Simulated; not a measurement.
Crystal: Pt, coordinates from a relaxation with DFT, PBEsol, plane waves (420 eV) with PAW, scalar-relativistic; the starting structure was generated, so it need not be a known form of this composition.

```cif
data_structure
_symmetry_space_group_name_H-M 'Pm-3n'
_symmetry_Int_Tables_number 223
_cell_length_a 4.9977
_cell_length_b 4.9977
_cell_length_c 4.9977
_cell_angle_alpha 90.000
_cell_angle_beta 90.000
_cell_angle_gamma 90.000
_cell_volume 124.83
loop_
_atom_site_label
_atom_site_type_symbol
_atom_site_symmetry_multiplicity
_atom_site_Wyckoff_symbol
_atom_site_fract_x
_atom_site_fract_y
_atom_site_fract_z
_atom_site_occupancy
Pt1 Pt 2 a 0.00000 0.00000 0.00000 1
Pt2 Pt 6 c 0.25000 0.00000 0.50000 1
```

What does its first Brillouin zone look like, and which path through it is standard?

Answer. It has a simple cubic lattice (cP; extended symbol cP2). The zone is a cube: 6 faces (6 with 4 edges), 12 edges, 8 vertices. Path: Γ–X–M–Γ–R–X | R–M.

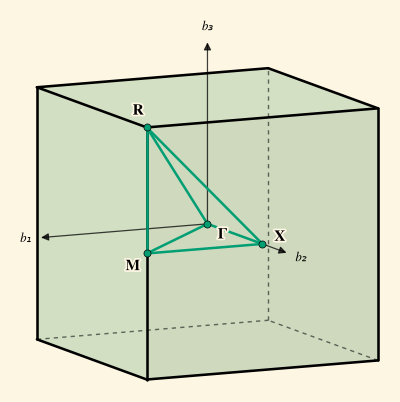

Labels and path follow the convention of Hinuma et al. (2017), as computed by seekpath; the arrows show the directions of the reciprocal primitive vectors b₁, b₂, b₃, in which coordinates are given; lengths include the factor 2π.

| point | k₁ | k₂ | k₃ | length of k (1/Å) |
| --- | --- | --- | --- | --- |
| Γ | 0 | 0 | 0 | 0.000 |
| R | 1/2 | 1/2 | 1/2 | 1.089 |
| M | 1/2 | 1/2 | 0 | 0.889 |
| X | 0 | 1/2 | 0 | 0.629 |

The PBEsol relaxation behind this (8 atoms in its input) took 10 s (wall time) on 4 threads of Arm Neoverse V1, with a peak memory of 0.55 GiB. The command was `dft run input.yaml --threads 4 --pin off --max-ram 8192MiB --backend cpu --events-out ev --progress --plain --runs-dir out`. The host was shared with other jobs. The program was a development build.
